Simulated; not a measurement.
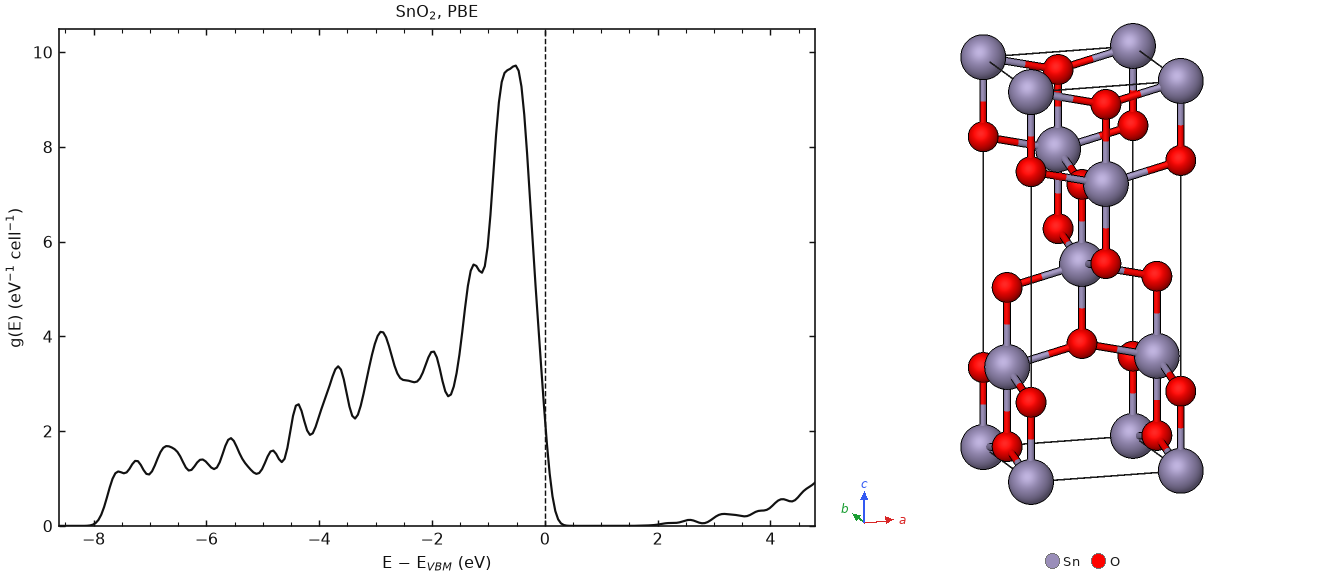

What does this figure show?

Density of states of SnO2, space group I4_1/amd, 6 atoms in the cell, hydrostatic strain −0.3%, beside the structure. DFT, PBE, plane waves, PAW, no spin polarisation, 10×10×10 k mesh, 420 eV cutoff. Energies are counted from the top of the valence band. The curve is built from the levels of the k mesh with Gaussians 0.3 eV wide, which also blur the band edges.

There is a gap; over the k points computed it is 1.80 eV (indirect; the smallest direct gap is 2.20 eV). The upper group of valence states starts about 7.8 eV under the valence-band top, with a gap beneath it; it holds about 24 electrons a cell. Within the window shown, the tallest peak of the filled states lies 0.5 eV under the valence-band top, at about 9.7 states per eV and cell.

The cell is at 8 GPa in this functional.

The PBE single point behind this (6 atoms in its input) needed 3.5 s on 4 threads of Arm Neoverse V2. The host was shared, so the time is rough. The program was a development build.
